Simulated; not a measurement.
# Band-structure calculation of CdS (part 1 of 2)

System: CdS (4 atoms in the cell).
Method: DFT, HSE06, plane waves, PAW, no spin polarisation (unnamed code).

The structure derives from an entry of the Crystallography Open Database. The geometry comes from this level: r2SCAN (a point of a series of strains). It belongs to a series of runs on one base structure; here: uniaxial_y strain -4.0%.

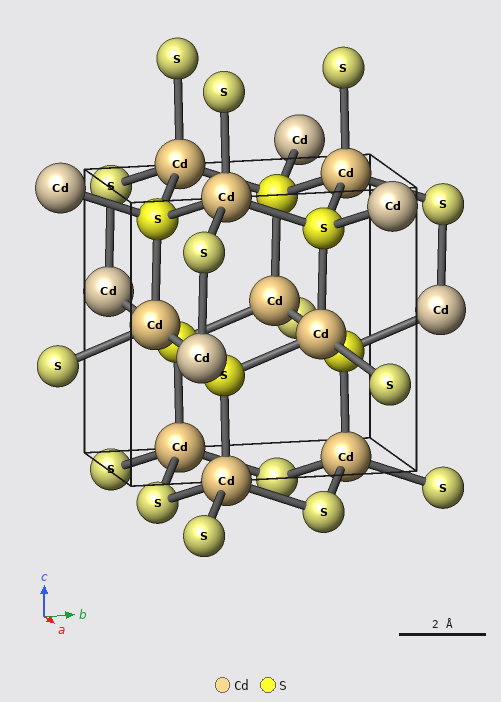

Fig. 1: The structure (ball-and-stick view of the cell 2 times as large as that of the calculation, set on its symmetry axes, seen slightly off an axis; neighbours outside the cell are drawn fainter). Near neighbours in the crystal (not all of them lie inside the picture): Cd has 4 S at 2.51 to 2.52 Å; S has 4 Cd at 2.51 to 2.52 Å.

**Input file**
```yaml
crystal:
  lattice:
    - [4.1646212433, 0.0, 0.0]
    - [-2.0823106217, 3.4631224157, 0.0]
    - [0.0, 0.0, 6.7659754197]
  atoms:
    - { symbol: Cd, position: [0.334459094, 0.668918188, 0.0015886944] }
    - { symbol: Cd, position: [0.665540906, 0.331081812, 0.5015886944] }
    - { symbol: S, position: [0.3254267349, 0.6508534698, 0.3734113056] }
    - { symbol: S, position: [0.6745732651, 0.3491465302, 0.8734113056] }
kpoints:
  mp_grid: { grid: [6, 6, 4] }
  band_path:
    path:
      - [0.0, 0.0, 0.0]
      - [0.5, 0.0, 0.0]
      - [0.3333333333, 0.3333333333, 0.0]
      - [0.0, 0.0, 0.5]
      - [0.5, 0.0, 0.5]
      - [0.3333333333, 0.3333333333, 0.5]
    npoints: 1
hamiltonian:
  xc: hse06
scf:
  occupations: { method: fixed }
  n_extra_bands: 5
output:
  forces: true
  stress: true
  eigenvalues: true
  write_density: true
  write_potential: true
  elf: true
  volumetric_format: npy
```

Hardware: 4 threads of Intel Xeon @ 2.50GHz (Skylake/Cascade Lake), 189 GiB of memory available, shared host.

Launched with:
```bash
dft run input.yaml --threads 4 --pin off --max-ram 4608MiB --backend cpu --events-out ev --progress --plain --runs-dir out
```

**Log**
```
Warning: output.stress: scf.convergence.dr2_threshold = 1e-7 eV (the SCF's general default) is looser than the 4e-10 eV advised for a printed stress (1e-10 eV for each atom of the cell: 4). What an SCF threshold leaves in a stress goes as its square root, and in the free energy as the threshold itself, and one threshold admits the most on a small cell: of the crystals measured, under no hybrid functional and no lock of the moments, on runs that ended without the residual-converged pass, on stresses that held no estimate of that error, the worst erred by over 100 MPa in a component at 1e-7 eV an atom and by under 5 at 1e-10. Set scf.convergence.dr2_threshold to 4e-10 eV or tighter. The threshold is an SCF's pass mark: one that does not reach it within its budget of iterations ends unconverged, or closes short of it on a stop that the run arms, and scf.convergence.dr2_threshold's page says what that costs each kind of run
Warning: output.stress: scf.exx.energy_threshold = 1e-6 eV is looser than the 4e-8 eV advised for a stress under a hybrid functional (1e-8 eV for each atom of the cell: 4). Every SCF of the exchange loop can meet its threshold on dr2 while the loop round them stops early: no threshold on dr2 bounds what that leaves in the stress. Set scf.exx.energy_threshold to 4e-8 eV or tighter. The threshold is the loop's pass mark: a loop that does not reach it within its budget of cycles ends unconverged, and scf.exx.energy_threshold's page has the law
scf.n_extra_bands = 5 over 26 filled bands (N_el = 52.0): the run solves 31 bands
Engine: dft, x86_64-unknown-linux-gnu
Pseudopotentials: kind: paw
Pseudopotential: Cd, paw, valence charge 20, recommended cutoff 420 eV (normal), Cd.paw
Pseudopotential: S, paw, valence charge 6, recommended cutoff 420 eV (normal), S.paw
Functional definition: HSE06
  parameter a = 0.25
  parameter omega = 0.11/bohr
  exchange = pbe_x - a*pbe_x_sr(omega) + a*exact_x_sr(omega)
  correlation = pbe_c
davidson cushion auto → on  (no smearing: the cushion is to keep the highest requested band from converging to the state above it; pin scf.eigensolver.cushion to override)
Crystal: 4 atoms, lattice volume = 97.583 Å³
Basis set: ecut = 420 eV, 1907 PW (Γ), exchange–correlation on 60×60×96 points (8 copies of the dense FFT grid, shifted against one another)
Bands: 31, of which v1, the nominal top of the filled ones, is band 26 counted from 1 (25 counted from 0)
Symmetry: 4 space group operations
Space group: Cmc21 (ITA 36), of the structure as read, at distance tolerance 4.6e-5 Å
k-points: 39 of 144 (time reversal used)
Non-local potential: Cd, projectors of the file, l = 0: 3, l = 1: 2, l = 2: 2, l = 3: 1
Non-local potential: S, projectors of the file, l = 0: 2, l = 1: 2, l = 2: 2
PAW form: soft (Blöchl's): semilocal exchange-correlation on the pseudo side does not see the compensation charge
PAW frozen core: Cd, regenerated for the run's functional, and the local potential with it (the file was generated under x = pbe(κ = 0.804, μ = 0.2195149727645171), c = pbe(β = 0.06672455060314922))
PAW frozen core: S, regenerated for the run's functional, and the local potential with it (the file was generated under x = pbe(κ = 0.804, μ = 0.2195149727645171), c = pbe(β = 0.06672455060314922))
PAW one-centre angular grid: Cd, 590 points (default); XC on 64 Gauss nodes
PAW one-centre angular grid: S, 110 points (default); XC on 64 Gauss nodes
Initial density: superposition of atomic densities (neutral atoms: chi_scale 0, normalization atom), corrected by the library's trained network
Initial wavefunctions: pseudopotential atomic-orbital guess
Functional: x = pbe(κ = 0.804, μ = 0.2195149727645171), c = pbe(β = 0.06672455060314922), warm-up for x = pbe(κ = 0.804, μ = 0.2195149727645171) + 0.25 (exact − pbe) at short range (hse, ω = 0.20786987370883472 Å⁻¹), c = pbe(β = 0.06672455060314922); HSE06 as pw.x's `hse` composes it (authors' and Libxc's form: `xc: wpbeh`)
SCF iter   1: F=—  HF=-18315.567200 eV  |F-HF|=—  |Δ(HF+E_count)|=         —  Δρ=9.69e-4  dr2=9.71e-4  ethr=1.77e-3  ⟨swp⟩=9.1  Hψ=5728  notcnv=0
preconditioner: auto → none  [insulator: Δε(μ)=1.145 eV  Ē_g=11.377 eV  n_scr=22 (ndim 8)  ℏωp=22.6 eV  f_vac=0.122]
iter 2 solved again at ethr=3.81e-8 eV; its pass at ethr=1.87e-6 eV (dr2=1.98e-5 eV) is discarded
SCF iter   2: F=-18315.567762 eV  HF=-18315.567662 eV  |F-HF|=9.96e-5  |Δ(HF+E_count)|=   4.63e-4  Δρ=2.03e-4  dr2=1.98e-5  ethr=3.81e-8  ⟨swp⟩=2.9  Hψ=7122  notcnv=0  defer=1
SCF 1 stopped early in 2 iterations: F = -18315.567762 eV  dr2 = 1.98e-5
  greatest PAW one-centre occupation: 1.000 electrons in one spin orbital (limit 2), on the Cd atom at site 1 (counted from 0), in its partial waves of l = 0
Initial density: handed on by an earlier stage of this run
Initial wavefunctions: those handed on with the density
Functional: x = pbe(κ = 0.804, μ = 0.2195149727645171) + 0.25 (exact − pbe) at short range (hse, ω = 0.20786987370883472 Å⁻¹), c = pbe(β = 0.06672455060314922); HSE06 as pw.x's `hse` composes it (authors' and Libxc's form: `xc: wpbeh`)
Exchange kernel: α = 0.2500, screened, ω = 0.2079 Å⁻¹, Wigner–Seitz truncation, v(0) = 1046.8100 eV·Å³, q-mesh 6×6×4, nearest image of the exchange supercell L = 24.25 Å, pair-density grid 20×20×30, without the augmentation charges, whose exchange is taken in its separable form by FFT convolution over the k-point mesh (sized by the pseudopotential files, 24×24×48 at the most), smooth part of the exact exchange by density-matrix convolution
Frozen-core exchange: fock
SCF iter   1: F=—  HF=-18324.344484 eV  |F-HF|=—  |Δ(HF+E_count)|=         —  Δρ=6.72e-3  dr2=3.49e-2  ethr=3.81e-7  ⟨swp⟩=7.4  Hψ=6711  notcnv=0
preconditioner: auto → none  [insulator: Δε(μ)=2.137 eV  Ē_g=13.380 eV  n_scr=22 (ndim 8)  ℏωp=22.6 eV  f_vac=0.121]
SCF iter   2: F=—  HF=-18324.335361 eV  |F-HF|=—  |Δ(HF+E_count)|=   9.12e-3  Δρ=2.43e-3  dr2=3.92e-3  ethr=3.81e-7  ⟨swp⟩=4.8  Hψ=4843  notcnv=0
SCF iter   3: F=—  HF=-18324.349116 eV  |F-HF|=—  |Δ(HF+E_count)|=   1.38e-2  Δρ=1.67e-3  dr2=1.79e-3  ethr=3.81e-7  ⟨swp⟩=4.6  Hψ=4748  notcnv=0
SCF iter   4: F=—  HF=-18324.348752 eV  |F-HF|=—  |Δ(HF+E_count)|=   3.64e-4  Δρ=4.71e-4  dr2=1.43e-4  ethr=3.81e-7  ⟨swp⟩=3.0  Hψ=3710  notcnv=0
SCF iter   5: F=—  HF=-18324.348984 eV  |F-HF|=—  |Δ(HF+E_count)|=   2.31e-4  Δρ=2.10e-4  dr2=3.41e-5  ethr=2.30e-7  ⟨swp⟩=4.0  Hψ=3196  notcnv=0
SCF iter   6: F=-18324.348975 eV  HF=-18324.348975 eV  |F-HF|=2.20e-7  |Δ(HF+E_count)|=   8.11e-6  Δρ=2.47e-5  dr2=2.03e-6  ethr=6.22e-8  ⟨swp⟩=3.0  Hψ=3204  notcnv=0
SCF 2 stopped early in 6 iterations: F = -18324.348975 eV  dr2 = 2.03e-6
  Residual-converged pass: ⟨swp⟩=4.0  Hψ=3616  notcnv=0  max |occ|·‖R‖ = 6.5e-6 eV (tolerance 6.7e-6 eV)  dr2=2.04e-6  dr2_onsite=1.32e-8  max |Δocc| = 0.0e0
  greatest PAW one-centre occupation: 1.001 electrons in one spin orbital (limit 2), on the Cd atom at site 1 (counted from 0), in its partial waves of l = 1
hybrid outer 1: dexx = +1.612e-2 eV, tail = 4.96e-5 eV
Exchange kernel: α = 0.2500, screened, ω = 0.2079 Å⁻¹, Wigner–Seitz truncation, v(0) = 1046.8100 eV·Å³, q-mesh 6×6×4, nearest image of the exchange supercell L = 24.25 Å, pair-density grid 20×20×30, without the augmentation charges, whose exchange is taken in its separable form by FFT convolution over the k-point mesh (sized by the pseudopotential files, 24×24×48 at the most), smooth part of the exact exchange by density-matrix convolution
Frozen-core exchange: fock
SCF iter   1: F=—  HF=-18324.349038 eV  |F-HF|=—  |Δ(HF+E_count)|=         —  Δρ=4.94e-5  dr2=6.40e-7  ethr=4.77e-7  ⟨swp⟩=3.1  Hψ=2958  notcnv=0
preconditioner: auto → none  [insulator: Δε(μ)=2.181 eV  Ē_g=13.320 eV  n_scr=22 (ndim 8)  ℏωp=22.6 eV  f_vac=0.126]
SCF iter   2: F=—  HF=-18324.349038 eV  |F-HF|=—  |Δ(HF+E_count)|=   4.85e-8  Δρ=1.73e-5  dr2=1.63e-7  ethr=1.17e-9  ⟨swp⟩=4.0  Hψ=3917  notcnv=0
SCF iter   3: F=—  HF=-18324.349038 eV  |F-HF|=—  |Δ(HF+E_count)|=   2.72e-8  Δρ=4.68e-6  dr2=4.09e-8  ethr=2.48e-10  ⟨swp⟩=3.0  Hψ=3588  notcnv=0
SCF iter   4: F=—  HF=-18324.349038 eV  |F-HF|=—  |Δ(HF+E_count)|=   1.64e-7  Δρ=2.41e-6  dr2=7.78e-9  ethr=2.82e-11  ⟨swp⟩=5.3  Hψ=4098  notcnv=0  defer=4
SCF iter   5: F=-18324.349038 eV  HF=-18324.349038 eV  |F-HF|=5.86e-10  |Δ(HF+E_count)|=   2.28e-9  Δρ=9.94e-7  dr2=8.35e-10  ethr=1.27e-11  ⟨swp⟩=3.0  Hψ=3198  notcnv=0
SCF 3 converged in 5 iterations: F = -18324.349038 eV  dr2 = 8.35e-10
  Residual-converged pass: ⟨swp⟩=3.0  Hψ=3034  notcnv=0  max |occ|·‖R‖ = 6.1e-7 eV (tolerance 6.3e-7 eV)  dr2=8.54e-10  dr2_onsite=8.18e-11  max |Δocc| = 0.0e0
  greatest PAW one-centre occupation: 1.001 electrons in one spin orbital (limit 2), on the Cd atom at site 0 (counted from 0), in its partial waves of l = 1
```

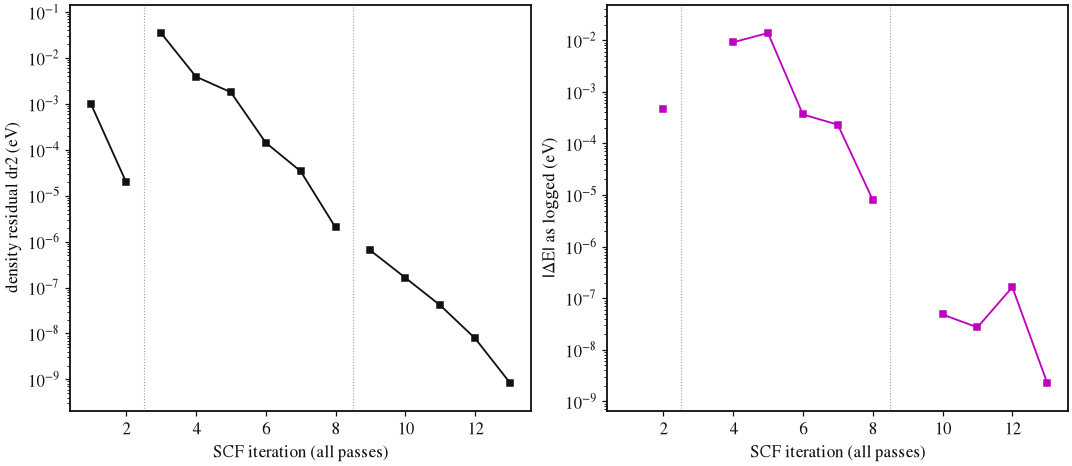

Fig. 2: Convergence of the self-consistent field: density residual dr2 and size of the energy change against the SCF iteration. The run starts with a semilocal functional; after that each stretch between dotted lines is one SCF of the hybrid functional between two exact rebuilds of the exchange operator by the outer loop. Early passes are stopped at a loose threshold. The passes take 2, 6 and 5 iterations.

```
hybrid outer 2: dexx = +4.375e-7 eV, tail = 4.27e-8 eV, Δε = 2.73e-3 eV (about 9.43e-5 eV left of the loop's levels), ΔF = 1.52e-3 eV/Å (tail 7.52e-4)
NSCF: frozen V_eff on 6 k-points
hybrid SCF converged: 2 outer / 11 inner (+2 warm-up), last move |dexx| = 4.38e-7 eV, tail = 4.27e-8 eV
Stability not checked: this state was not tested for a lower state beside it, because the functional holds exact exchange (a hybrid, or Hartree-Fock), whose exchange loop this test does not read (fock_operator; see scf.lower_state_search)
Free energy (F): -18324.349038 eV
Frozen-core exchange: fock
Harris-Foulkes:  -18324.349038 eV  (|F-HF|=5.86e-10)
Internal energy: -18324.349038 eV  (E = F + TS)
E sigma→0 (E₀):  -18324.349038 eV
Fermi energy:    6.582484 eV
--- Per-component energies (eV) ---
  E_band       = -1130.260614
  E_kinetic    = 1226.552103
  E_local      = -7989.579448  (includes V_loc(G=0)·N_el)
  E_nonlocal   = 125.678001
  E_hartree    = 3677.780438
  E_xc         = -438.388541
  E_vxc        = -491.896632  (∫ρ·V_xc dr)
  E_exx        = -199.459032  (= α·E_x^exact, valence–valence)
  E_paw        = -9288.772788  (= ΣΔE_a)
  E_vpaw       = -957.662251  (= ΣTr[D̂ρ^β])
  E_aug_tail   = 0.000031  (compensation charges beyond the density's cutoff)
  E_ewald      = -5436.769095
  E_core_change = -1.390708  (= ΣΔE_core)
  E_smearing   = -0.000000  (= −TS)
  E_closure    = -0.000001  (closes the sum)
  Σ components = -18324.349038   (vs F -18324.349038, Δ=-3.64e-12)
--- Forces (eV/Å), atoms counted from 1 ---
  atom   1  Cd    -0.00000000     0.00505219    -0.00682185
  atom   2  Cd     0.00000000    -0.00505219    -0.00682185
  atom   3  S     -0.00000000     0.01012814     0.00677833
  atom   4  S      0.00000000    -0.01012814     0.00677833
  max |Σ_I F_I| component: 8.70e-5 eV/Å
--- Stress (GPa, compression-positive) ---
        2.551648      -0.000000       0.000000
       -0.000000       3.677136      -0.000000
        0.000000      -0.000000       2.159057
  P = ⅓ Tr σ = 2.7959 GPa (27.959 kbar)
--- Band table (eV; the first three rows and the last of 39) ---
  k-point 0: bands = ["-99.8476", "-99.8476", "-59.5874", "-59.5874", "-59.5787", "-59.5787", "-59.5777", "-59.5775", "-7.1629", "-6.6990", "-2.4346", "-2.4186", "-2.3974", "-2.3297", "-2.3032", "-1.9701", "-1.9622", "-1.8833", "-1.8756", "-1.5065", "1.6654", "5.5860", "5.8079", "6.4103", "6.4552", "6.5825", "8.7636", "10.5390", "14.0234", "14.2661", "14.4849"]
  k-point 1: bands = ["-99.8476", "-99.8476", "-59.5874", "-59.5874", "-59.5787", "-59.5787", "-59.5776", "-59.5775", "-7.0930", "-6.7638", "-2.4086", "-2.3864", "-2.3783", "-2.3459", "-2.3192", "-1.9548", "-1.9485", "-1.8933", "-1.8857", "-1.7780", "2.3289", "5.4021", "5.7043", "5.9245", "6.3176", "6.4644", "9.6257", "10.5998", "13.8371", "14.1261", "14.4901"]
  k-point 2: bands = ["-99.8476", "-99.8476", "-59.5874", "-59.5874", "-59.5787", "-59.5787", "-59.5776", "-59.5776", "-6.9259", "-6.9259", "-2.3803", "-2.3803", "-2.3562", "-2.3562", "-2.1682", "-2.1682", "-1.9215", "-1.9215", "-1.9133", "-1.9133", "3.7805", "3.7805", "6.0014", "6.0014", "6.1875", "6.1875", "10.5169", "10.5169", "13.7654", "13.7654", "14.4771"]
  k-point 38: bands = ["-99.8476", "-99.8476", "-59.5875", "-59.5875", "-59.5788", "-59.5788", "-59.5776", "-59.5776", "-6.6188", "-6.6188", "-2.2509", "-2.2509", "-2.1980", "-2.1980", "-1.9982", "-1.9982", "-1.9076", "-1.9076", "-1.4671", "-1.4671", "2.2014", "2.2014", "4.5014", "4.5014", "5.1198", "5.1198", "11.6207", "11.6207", "13.5036", "13.5036", "14.6420"]
```

Cost: the HSE06 single point behind this (4 atoms in its input) needed 6 min (wall time) on 4 threads of Intel Xeon at 2.5 GHz (Skylake/Cascade Lake). The machine was shared, so the time is rough. The unnamed code was a development build.
